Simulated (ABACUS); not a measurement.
Run report: SiC, geometry relaxation (part 2 of 2)

SiC (F-43m, 2 atoms in the cell); Kohn-Sham DFT of a periodic cell, rSCAN, SG15 ONCV 1.2 PBE, no spin polarisation (ABACUS 3.10.1); cutoff 1292.54 eV, 6×6×6 k-mesh, fermi-dirac of 0.05 eV. The structure derives from an entry of the Crystallography Open Database.

Geometry of the input (Å; fractional positions):
```
-2.1790  0.0000  2.1790
0.0000  2.1790  2.1790
-2.1790  2.1790  0.0000
Si 0.0000  0.0000  0.0000
C  0.2500  0.2500  0.2500
```

### Output, continued
```
----------------------------------------------------------

 charge density convergence is achieved
 final etot is -262.9815064 eV
 EFERMI = 10.198342645 eV

 STATE ENERGY(eV) AND OCCUPATIONS    NSPIN == 1
[... levels at 4 further k points ...]

------------------------------------------------------------------------------------------
 TOTAL-FORCE (eV/Angstrom)
------------------------------------------------------------------------------------------
                       Si1         0.0000000000         0.0000000000         0.0000000000
                        C1         0.0000000000         0.0000000000         0.0000000000
------------------------------------------------------------------------------------------

----------------------------------------------------------------
 TOTAL-STRESS (KBAR)
----------------------------------------------------------------
         8.9464352419         0.0000000000         0.0000000000
         0.0000000000         8.9464352419         0.0000000000
        -0.0000000000         0.0000000000         8.9464352419
----------------------------------------------------------------
 TOTAL-PRESSURE: 8.946435 KBAR

 Largest gradient in force is 0.000000 eV/A.
 Threshold is 0.020000 eV/A.

 Largest gradient in stress is 8.946435 kbar.
 Threshold is 0.500000 kbar.

 Relaxation is not converged yet!
DIRECT COORDINATES
    atom                   x                   y                   z     mag                  vx                  vy                  vz
taud_Si1            0.0000000000        0.0000000000        0.0000000000  0.0000        0.0000000000        0.0000000000        0.0000000000
taud_C1            0.2500000000        0.2500000000        0.2500000000  0.0000        0.0000000000        0.0000000000        0.0000000000

                          Volume (Bohr^3) = 140.849827
                             Volume (A^3) = 20.871766

 Lattice vectors: (Cartesian coordinate: in unit of a_0)
            -0.501444           +0.000000           +0.501444
            +0.000000           +0.501444           +0.501444
            -0.501444           +0.501444           +0.000000
 Reciprocal vectors: (Cartesian coordinate: in unit of 2 pi/a_0)
            -0.997120           -0.997120           +0.997120
            +0.997120           +0.997120           +0.997120
            -0.997120           +0.997120           -0.997120

 -------------------------------------------
 STEP OF RELAXATION : 2
 -------------------------------------------

[... set-up of the moved cell ...]

 PW ALGORITHM --------------- ION=   2  ELEC=   1--------------------------------
 Notice: Threshold on eigenvalues was too large.
 hsover_error=0.080000 > DRHO=0.000015
 Origin diag ethr = 0.010000
 New diag ethr = 0.000000

 Density error is 0.000011990028
                          Error Threshold = 0.000000183088
----------------------------------------------------------
     Energy           Rydberg                 eV
----------------------------------------------------------
 E_KohnSham     -19.3287668694       -262.9813647377
 E_Harris       -19.3416398231       -263.1565102584
 E_Fermi        0.7426237333         10.1039142427
----------------------------------------------------------

[... 2 further cycles ...]
 PW ALGORITHM --------------- ION=   2  ELEC=   4--------------------------------

 Density error is 0.000000001290
                          Error Threshold = 0.000000001545
----------------------------------------------------------
     Energy           Rydberg                 eV
----------------------------------------------------------
 E_KohnSham     -19.3287719666       -262.9814340886
 E_KS(sigma->0) -19.3287719666       -262.9814340879
 E_Harris       -19.3286264483       -262.9794542104
 E_band         1.7776318426         24.1859220059
 E_one_elec     5.2704483713         71.7081288641
 E_Hartree      2.3786075383         32.3626158269
 E_xc           -6.1068930052        -83.0885419473
 E_Ewald        -20.8709348709       -283.9636368308
 E_entropy(-TS) -0.0000000001        -0.0000000015
 E_descf        0.0000000000         0.0000000000
 E_exx          0.0000000000         0.0000000000
 E_Fermi        0.7419109560         10.0942164096
----------------------------------------------------------

 charge density convergence is achieved
 final etot is -262.98143408862 eV
 EFERMI = 10.09421640962 eV

 STATE ENERGY(eV) AND OCCUPATIONS    NSPIN == 1
[... levels at 4 further k points ...]

------------------------------------------------------------------------------------------
 TOTAL-FORCE (eV/Angstrom)
------------------------------------------------------------------------------------------
                       Si1         0.0000000000         0.0000000000         0.0000000000
                        C1         0.0000000000         0.0000000000         0.0000000000
------------------------------------------------------------------------------------------

----------------------------------------------------------------
 TOTAL-STRESS (KBAR)
----------------------------------------------------------------
       -10.0839967342         0.0000000000         0.0000000000
        -0.0000000000       -10.0839967342         0.0000000000
         0.0000000000         0.0000000000       -10.0839967342
----------------------------------------------------------------
 TOTAL-PRESSURE: -10.083997 KBAR

 Largest gradient in force is 0.000000 eV/A.
 Threshold is 0.020000 eV/A.

 Largest gradient in stress is 10.083997 kbar.
 Threshold is 0.500000 kbar.

 Relaxation is not converged yet!
DIRECT COORDINATES
    atom                   x                   y                   z     mag                  vx                  vy                  vz
taud_Si1            0.0000000000        0.0000000000        0.0000000000  0.0000        0.0000000000        0.0000000000        0.0000000000
taud_C1            0.2500000000        0.2500000000        0.2500000000  0.0000        0.0000000000        0.0000000000        0.0000000000

                          Volume (Bohr^3) = 140.203299
                             Volume (A^3) = 20.775961

 Lattice vectors: (Cartesian coordinate: in unit of a_0)
            -0.500676           +0.000000           +0.500676
            +0.000000           +0.500676           +0.500676
            -0.500676           +0.500676           +0.000000
 Reciprocal vectors: (Cartesian coordinate: in unit of 2 pi/a_0)
            -0.998650           -0.998650           +0.998650
            +0.998650           +0.998650           +0.998650
            -0.998650           +0.998650           -0.998650

 -------------------------------------------
 STEP OF RELAXATION : 3
 -------------------------------------------

[... set-up of the moved cell ...]

 PW ALGORITHM --------------- ION=   3  ELEC=   1--------------------------------
 Notice: Threshold on eigenvalues was too large.
 hsover_error=0.080000 > DRHO=0.000035
 Origin diag ethr = 0.010000
 New diag ethr = 0.000000

 Density error is 0.000034791049
                          Error Threshold = 0.000000439992
----------------------------------------------------------
     Energy           Rydberg                 eV
----------------------------------------------------------
 E_KohnSham     -19.3287851283       -262.9816131625
 E_Harris       -19.3140133895       -262.7806333460
 E_Fermi        0.7451095772         10.1377358848
----------------------------------------------------------

[... 2 further cycles ...]
 PW ALGORITHM --------------- ION=   3  ELEC=   4--------------------------------

 Density error is 0.000000005448
                          Error Threshold = 0.000000002241
----------------------------------------------------------
     Energy           Rydberg                 eV
----------------------------------------------------------
 E_KohnSham     -19.3287943077       -262.9817380546
 E_KS(sigma->0) -19.3287943076       -262.9817380539
 E_Harris       -19.3287293208       -262.9808538627
 E_band         1.8040135484         24.5448635269
 E_one_elec     5.3121793389         72.2759078068
 E_Hartree      2.3756248171         32.3220338223
 E_xc           -6.1136316715        -83.1802262052
 E_Ewald        -20.9029667921       -284.3994534771
 E_entropy(-TS) -0.0000000001        -0.0000000015
 E_descf        0.0000000000         0.0000000000
 E_exx          0.0000000000         0.0000000000
 E_Fermi        0.7460494823         10.1505239491
----------------------------------------------------------

 charge density convergence is achieved
 final etot is -262.98173805463 eV
 EFERMI = 10.15052394909 eV

 STATE ENERGY(eV) AND OCCUPATIONS    NSPIN == 1
 1/4 kpoint (Cartesian) = 0.00000 0.00000 0.00000 (2133 pws)
       1      -6.959840       0.009259
       2       9.284900       0.009259
       3       9.284900       0.009259
       4       9.284900       0.009259
       5      15.834709       0.000000
       6      17.047993       0.000000
       7      17.047993       0.000000
       8      17.047993       0.000000

 2/4 kpoint (Cartesian) = -0.16644 0.16644 0.16644 (2169 pws)
       1      -6.403409       0.074074
       2       6.784243       0.074074
       3       8.935724       0.074074
       4       8.935724       0.074074
       5      16.010034       0.000000
       6      17.606821       0.000000
       7      17.606821       0.000000
       8      18.200167       0.000000

 3/4 kpoint (Cartesian) = -0.33288 0.33288 0.33288 (2181 pws)
       1      -4.840116       0.074074
       2       2.822491       0.074074
       3       8.390177       0.074074
       4       8.390177       0.074074
       5      15.326234       0.000000
       6      17.443778       0.000000
       7      17.443778       0.000000
       8      20.024854       0.000000

 4/4 kpoint (Cartesian) = -0.49933 0.49933 0.49933 (2186 pws)
       1      -3.358087       0.037037
       2       0.437229       0.037037
       3       8.168090       0.037037
       4       8.168090       0.037037
       5      15.056231       0.000000
       6      17.014702       0.000000
       7      17.014702       0.000000
       8      20.227287       0.000000

------------------------------------------------------------------------------------------
 TOTAL-FORCE (eV/Angstrom)
------------------------------------------------------------------------------------------
                       Si1         0.0000000000         0.0000000000         0.0000000000
                        C1         0.0000000000         0.0000000000         0.0000000000
------------------------------------------------------------------------------------------

----------------------------------------------------------------
 TOTAL-STRESS (KBAR)
----------------------------------------------------------------
        -0.0356857355         0.0000000000         0.0000000000
         0.0000000000        -0.0356857355        -0.0000000000
         0.0000000000        -0.0000000000        -0.0356857355
----------------------------------------------------------------
 TOTAL-PRESSURE: -0.035686 KBAR

 Largest gradient in force is 0.000000 eV/A.
 Threshold is 0.020000 eV/A.

 Largest gradient in stress is 0.035686 kbar.
 Threshold is 0.500000 kbar.

 Relaxation is converged!

 --------------------------------------------
 !FINAL_ETOT_IS -262.9817380546343770 eV
 --------------------------------------------
```

### Standard output
```
ABACUS v3.10.1

               Atomic-orbital Based Ab-initio Computation at UStc

 dft_functional readin is: MGGA_X_RSCAN+MGGA_C_RSCAN
 dft_functional in pseudopot file is: PBE
 Please make sure this is what you need
 dft_functional readin is: MGGA_X_RSCAN+MGGA_C_RSCAN
 dft_functional in pseudopot file is: PBE
 Please make sure this is what you need
 UNIFORM GRID DIM        : 40 * 40 * 40
 UNIFORM GRID DIM(BIG)   : 40 * 40 * 40
func,idMGGA_X_RSCAN 493
func,idMGGA_C_RSCAN 494
 ---------------------------------------------------------
 Cell relaxation calculations
 ---------------------------------------------------------
 SPIN    KPOINTS         PROCESSORS  THREADS
 1       16              4           4
 ---------------------------------------------------------
 Use plane wave basis
 ---------------------------------------------------------
 ELEMENT NATOM       XC
 Si      1
 C       1
 ---------------------------------------------------------
 Initial plane wave basis and FFT box
 ---------------------------------------------------------
 -------------------------------------------
 STEP OF RELAXATION : 1
 -------------------------------------------
 START CHARGE      : atomic
 ITER       ETOT/eV          EDIFF/eV         DRHO         DKIN
 DA1     -2.61675615e+02   0.00000000e+00   3.5646e-01   1.7842e-01
 DA2     -2.62890681e+02  -1.21506600e+00   2.8042e-02   9.3605e-02
 DA3     -2.62978379e+02  -8.76974021e-02   1.4395e-03   1.0472e-02
 DA4     -2.62981328e+02  -2.94953459e-03   4.3012e-05   2.0186e-03
 DA5     -2.62981491e+02  -1.62519383e-04   5.3932e-06   7.0125e-04
 DA6     -2.62981506e+02  -1.53718882e-05   7.1357e-08   7.1330e-05
 DA7     -2.62981506e+02  -3.58496577e-07   2.8509e-09   6.2423e-05
----------------------------------------------------------------
 TOTAL-STRESS (KBAR)
----------------------------------------------------------------
         8.9464352419         0.0000000000         0.0000000000
         0.0000000000         8.9464352419         0.0000000000
        -0.0000000000         0.0000000000         8.9464352419
----------------------------------------------------------------
 TOTAL-PRESSURE: 8.946435 KBAR

 ETOT DIFF (eV)       : 0.000000
 LARGEST GRAD (eV/A)  : 0.000000
 -------------------------------------------
 STEP OF RELAXATION : 2
 -------------------------------------------
 ITER       ETOT/eV          EDIFF/eV         DRHO         DKIN
 DA1     -2.62981365e+02   0.00000000e+00   1.1990e-05   5.6289e-03
 DA2     -2.62981425e+02  -5.99688539e-05   9.4218e-07   1.9358e-03
 DA3     -2.62981433e+02  -8.73202681e-06   1.2361e-07   4.5893e-04
 DA4     -2.62981434e+02  -6.49994337e-07   1.2897e-09   4.7268e-04
----------------------------------------------------------------
 TOTAL-STRESS (KBAR)
----------------------------------------------------------------
       -10.0839967342         0.0000000000         0.0000000000
        -0.0000000000       -10.0839967342         0.0000000000
         0.0000000000         0.0000000000       -10.0839967342
----------------------------------------------------------------
 TOTAL-PRESSURE: -10.083997 KBAR

 ETOT DIFF (eV)       : 0.000072
 LARGEST GRAD (eV/A)  : 0.000000
 -------------------------------------------
 STEP OF RELAXATION : 3
 -------------------------------------------
 ITER       ETOT/eV          EDIFF/eV         DRHO         DKIN
 DA1     -2.62981613e+02   0.00000000e+00   3.4791e-05   3.3061e-03
 DA2     -2.62981727e+02  -1.13524508e-04   3.4917e-06   1.0683e-03
 DA3     -2.62981738e+02  -1.09831914e-05   1.7932e-07   1.1531e-04
 DA4     -2.62981738e+02  -3.84428733e-07   5.4475e-09   1.3675e-04
----------------------------------------------------------------
 TOTAL-STRESS (KBAR)
----------------------------------------------------------------
        -0.0356857355         0.0000000000         0.0000000000
         0.0000000000        -0.0356857355        -0.0000000000
         0.0000000000        -0.0000000000        -0.0356857355
----------------------------------------------------------------
 TOTAL-PRESSURE: -0.035686 KBAR

 ETOT DIFF (eV)       : -0.000304
 LARGEST GRAD (eV/A)  : 0.000000
```

### Trajectory as extended XYZ (Å, eV, eV/Å), 3 frames, from step=0 to step=2
```
2
Lattice="-2.1790 0.0000 2.1790 0.0000 2.1790 2.1790 -2.1790 2.1790 0.0000" Properties=species:S:1:pos:R:3:forces:R:3 step=0 energy=-262.98151 pressure_GPa=0.89
Si    0.0000    0.0000    0.0000    0.0000   0.0000   0.0000
C    -1.0895    1.0895    1.0895    0.0000   0.0000   0.0000
2
Lattice="-2.1853 0.0000 2.1853 0.0000 2.1853 2.1853 -2.1853 2.1853 0.0000" Properties=species:S:1:pos:R:3:forces:R:3 step=1 energy=-262.98143 pressure_GPa=-1.01
Si    0.0000    0.0000    0.0000    0.0000   0.0000   0.0000
C    -1.0926    1.0926    1.0926    0.0000   0.0000   0.0000
2
Lattice="-2.1819 0.0000 2.1819 0.0000 2.1819 2.1819 -2.1819 2.1819 0.0000" Properties=species:S:1:pos:R:3:forces:R:3 step=2 energy=-262.98174 pressure_GPa=-0.00
Si    0.0000    0.0000    0.0000    0.0000   0.0000   0.0000
C    -1.0910    1.0910    1.0910    0.0000   0.0000   0.0000
```

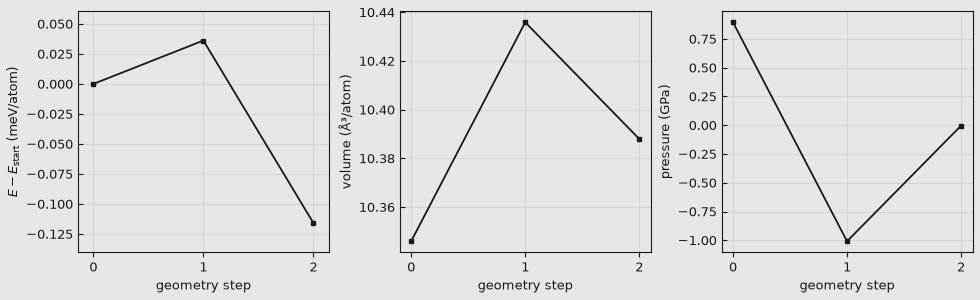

Fig. 1: Progress of the relaxation, step by step (steps are counted from 0). No atom moves by more than 0.005 Å relative to the cell. The volume changes by +0.4 %, with a = b = c 4.358 → 4.364 Å (+0.1 %). The space group stays F-43m (No. 216). The energy falls by 0.1 meV per atom in 2 geometry steps. All forces vanish by symmetry, so only the cell relaxes. The pressure goes from 0.89 to 0.00 GPa.

### Key numbers

- outcome: converged
- space group (tolerance 0.01 Å): F-43m (216)
- electrons treated: 8
- free energy: −262.9817 eV
- Fermi energy: 10.151 eV
- gap on the k-point mesh: 1.73 eV
- pressure: 0.00 GPa
- final volume: 20.78 Å³
- largest force (length of the vector) at the end: under 0.001 eV/Å
- final cell: a = 3.086 Å, b = 3.086 Å, c = 3.086 Å, α = 60.00°, β = 60.00°, γ = 60.00°
- hardware: 4 threads of Intel Xeon (Sapphire Rapids), 16 GiB of memory available, shared host
